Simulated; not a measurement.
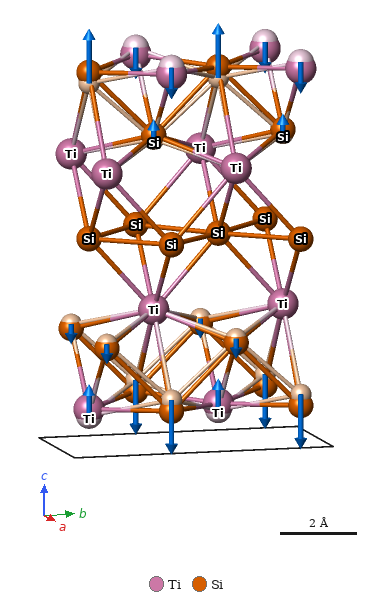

This is a relaxation of a slab of composition Ti2Si3 (cut from the Cmcm phase). The starting structure is drawn faded, the final one solid; blue arrows show the displacements, magnified 5 times.

A ball-and-stick model of the 1 × 2 repeat of the cell, outlined in the plane, without the vacuum, seen slightly off an axis.

Case: (0 1 0) slab, atoms relaxed. The slab is the (0 1 0) face of TiSi2.

The calculation used an electronic-structure code, DFT r2SCAN, scalar-relativistic, plane waves, PAW. Set-up: plane-wave cutoff 500 eV; k-point mesh 10 × 10 × 1; occupations gaussian; smearing width 0.1 eV; no spin polarisation; dipole correction; atoms relaxed in a fixed cell; force threshold 0.02 eV/Å; at most 60 steps.

**Describe the change and its energy.**

The largest moves relative to the structure's centre, 0.29 Å, are those of Si atoms. By element the largest moves are Si 0.29 Å, Ti 0.17 Å. The lattice vectors keep their values. Some distances before and after: Si–Ti 2.806 → 3.030 Å, Si–Ti 2.806 → 2.596 Å, Ti–Ti 3.309 → 3.156 Å, Si–Si 2.379 → 2.507 Å. Among the angles between lasting bonds that change: Si–Ti–Si 152.8° → 173.5°, Si–Ti–Si 104.3° → 115.8°, Si–Ti–Si 77.9° → 85.6°. The energy falls by 0.573 eV per cell of the calculation in 6 geometry steps. Largest force component: 1.4 eV/Å at the start, 0.0021 eV/Å at the end. The run took 14 min on 1 thread of Arm Neoverse V2 (shared host), peak memory 1.3 GiB.
